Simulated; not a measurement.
**A series of single points on TaN**

System: TaN (I4/mmm, 2 atoms in the cell).
Method: DFT r2SCAN, scalar-relativistic, plane waves, PAW, no spin polarisation.

The 5 runs differ only in the geometry, by a strain of the cell at fixed fractional positions. Against run 3, the strain is εxx = η and εyy = η. The structure derives from an entry of the Crystallography Open Database.

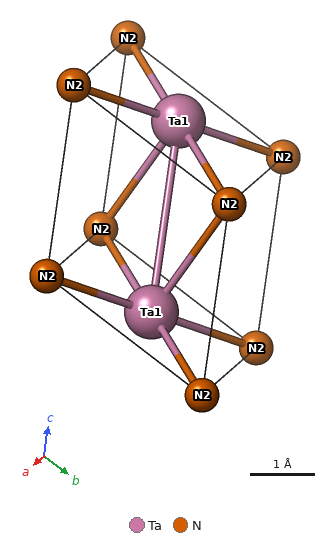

Figure 1. The structure of run 3 (ball-and-stick view of the reduced cell, seen slightly off an axis; atoms are numbered from 1 in the order of the input). An atom can appear more than once, as a periodic image.

### Input of run 3
```yaml
crystal:
  lattice:
    - [0.0, 2.179, 2.233475]
    - [2.179, 0.0, 2.233475]
    - [2.179, 2.179, 0.0]
  atoms:
    - { symbol: Ta, position: [0.5, 0.5, 0.5] }
    - { symbol: "N", position: [0.0, 0.0, 0.0] }
basis:
  ecutwfc: 500
kpoints:
  mp_grid: { grid: [18, 18, 18] }
hamiltonian:
  xc: r2scan
scf:
  occupations: { method: gaussian, width: 0.15 }
output:
  forces: true
  stress: true
  eigenvalues: true
```

Command:
```bash
dft run input.yaml --threads 1 --pin off --max-ram 2560MiB --backend cpu --events-out ev --progress --plain --runs-dir out
```

Run 2 differs from it as follows:
```diff
-    - [0.0, 2.179, 2.233475]
-    - [2.179, 0.0, 2.233475]
-    - [2.179, 2.179, 0.0]
+    - [0.0, 2.124525, 2.233475]
+    - [2.124525, 0.0, 2.233475]
+    - [2.124525, 2.124525, 0.0]
```

### Results, with one run withheld

| run | strain parameter η (%) | free energy per atom, from the lowest run given (meV) | pressure (GPa) |
| --- | --- | --- | --- |
| 1 | −5.0000 | 230.71 | 52.18 |
| 2 | −2.5000 | ? | ? |
| 3 | 0.0000 | 0.00 | 1.07 |
| 4 | 2.5000 | 17.52 | −15.12 |
| 5 | 5.0000 | 96.37 | −26.92 |

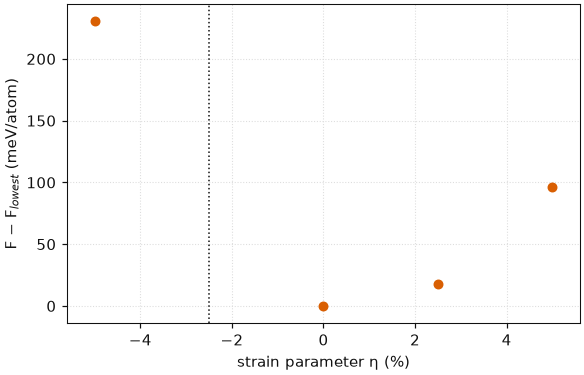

Figure 2. Free energy per atom of the runs given; the dotted line marks run 2.

Estimate the energy of run 2 from the others.

A quadratic polynomial in the coordinate, fitted to the 4 runs given, misses them by at most 5.95 meV per atom. With x = η − 0.6250, it reads F = −1.2536 − 5.1455 x + 6.3929 x² (meV per atom). At run 2 it gives 77.26 meV per atom, and the run itself gives 63.53. The fit has its minimum at η = 1.0274 %.

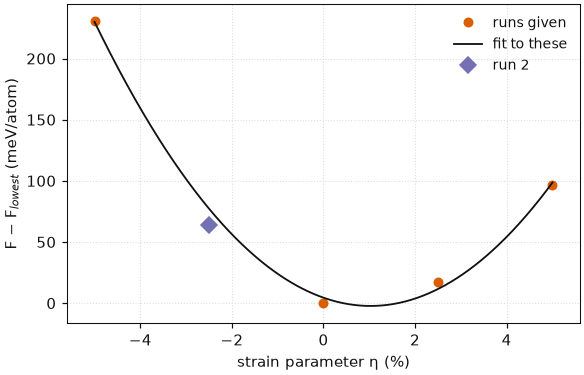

Figure 3. The fit and the withheld run.

### Output, shortened to warnings, some set-up lines, iterations and results (run 2)
```
Basis set: ecut = 500 eV, 533 PW (Γ), exchange–correlation on 96×96×96 points (64 copies of the dense FFT grid, shifted against one another)
Symmetry: 16 space group operations
k-points: 480 of 5832
Initial density: superposition of atomic densities (neutral atoms: chi_scale 0, normalization atom), corrected by the library's trained network
[...]
SCF iter   1: F=—  HF=-10330.835925 eV  |F-HF|=—  |Δ(HF+E_count)|=         —  Δρ=7.74e-3  dr2=4.27e-3  dr2_τ=1.59e-1  ethr=1.77e-3  ⟨swp⟩=5.7  Hψ=33973  notcnv=0
SCF iter   2: F=—  HF=-10330.916382 eV  |F-HF|=—  |Δ(HF+E_count)|=   8.05e-2  Δρ=6.46e-3  dr2=5.57e-3  dr2_τ=3.64e-4  ethr=2.37e-5  ⟨swp⟩=2.0  Hψ=15213  notcnv=0  defer=20
SCF iter   3: F=—  HF=-10330.916483 eV  |F-HF|=—  |Δ(HF+E_count)|=   1.00e-4  Δρ=3.76e-3  dr2=9.73e-4  dr2_τ=1.53e-4  ethr=2.37e-5  ⟨swp⟩=2.1  Hψ=8248  notcnv=0  defer=20
SCF iter   4: F=—  HF=-10330.917077 eV  |F-HF|=—  |Δ(HF+E_count)|=   5.95e-4  Δρ=1.34e-3  dr2=3.20e-4  dr2_τ=2.96e-5  ethr=5.40e-6  ⟨swp⟩=2.1  Hψ=9048  notcnv=0  defer=20
SCF iter   5: F=—  HF=-10330.917034 eV  |F-HF|=—  |Δ(HF+E_count)|=   4.32e-5  Δρ=8.09e-4  dr2=1.43e-4  dr2_τ=5.31e-6  ethr=1.78e-6  ⟨swp⟩=1.0  Hψ=6215  notcnv=0  defer=20
SCF iter   6: F=—  HF=-10330.917006 eV  |F-HF|=—  |Δ(HF+E_count)|=   2.79e-5  Δρ=1.75e-4  dr2=6.76e-6  dr2_τ=1.51e-7  ethr=7.92e-7  ⟨swp⟩=2.2  Hψ=8022  notcnv=0  defer=20
SCF iter   7: F=—  HF=-10330.917004 eV  |F-HF|=—  |Δ(HF+E_count)|=   2.26e-6  Δρ=3.12e-5  dr2=1.85e-7  dr2_τ=7.18e-9  ethr=3.75e-8  ⟨swp⟩=2.0  Hψ=8086  notcnv=0  defer=20
SCF iter   8: F=-10330.917004 eV  HF=-10330.917004 eV  |F-HF|=2.13e-9  |Δ(HF+E_count)|=   1.19e-9  Δρ=5.33e-6  dr2=5.34e-9  dr2_τ=3.07e-10  ethr=5.56e-10  ⟨swp⟩=5.9  Hψ=26851 …
SCF 1 converged in 8 iterations: F = -10330.917004 eV  dr2 = 5.34e-9
SCF converged after 8 iterations
Free energy (F): -10330.917004 eV
Harris-Foulkes:  -10330.917004 eV  (|F-HF|=2.13e-9)
Internal energy: -10330.908149 eV  (E = F + TS)
E sigma→0 (E₀):  -10330.912576 eV
Entropy (-TS):   -0.008855 eV (-4.428 meV/atom)
Fermi energy:    23.048593 eV
--- Per-component energies (eV) ---
  E_band       = -39.277756
  E_kinetic    = 507.660619
  E_local      = -550.615337  (includes V_loc(G=0)·N_el)
  E_nonlocal   = 60.704804
  E_hartree    = 189.560218
  E_xc         = -267.131854
  E_vxc        = -310.615429  (∫ρ·V_xc dr)
  E_paw        = -8553.054769  (= ΣΔE_a)
  E_vpaw       = -141.586944  (= ΣTr[D̂ρ^β])
  E_aug_tail   = 0.000109  (compensation charges beyond the density's cutoff)
  E_vtau       = 16.053532  (kinetic-family band-sum trace: ∫τ·v_τ [+ j·A + Jᵃ·Aᵃ] dr)
  E_ewald      = -1717.246094
  E_core_change = -0.785845  (= ΣΔE_core)
  E_smearing   = -0.008855  (= −TS)
  E_closure    = 0.000000  (closes the sum)
  Σ components = -10330.917004   (vs F -10330.917004, Δ=0.00e0)
--- Forces (eV/Å), atoms counted from 1 ---
  atom   1  Ta     0.00000000     0.00000000    -0.00000000
  atom   2  N     -0.00000000     0.00000000    -0.00000000
  max |Σ_I F_I| component: 2.21e-29 eV/Å
--- Stress (GPa, compression-positive) ---
       34.370162       0.000000       0.000000
        0.000000      34.370162      -0.000000
        0.000000       0.000000       0.199112
  P = ⅓ Tr σ = 22.9798 GPa (229.798 kbar)
```

Notes: Spin–orbit coupling is left out, which matters for Ta.

Run times: 5 timed runs behind this (r2SCAN single point; inputs of 2 atoms) took 8 to 22 s of wall time each (median 14 s), on one thread of Intel Xeon at 2.7 GHz. The hosts were shared, so the times are rough. The program was a development build.
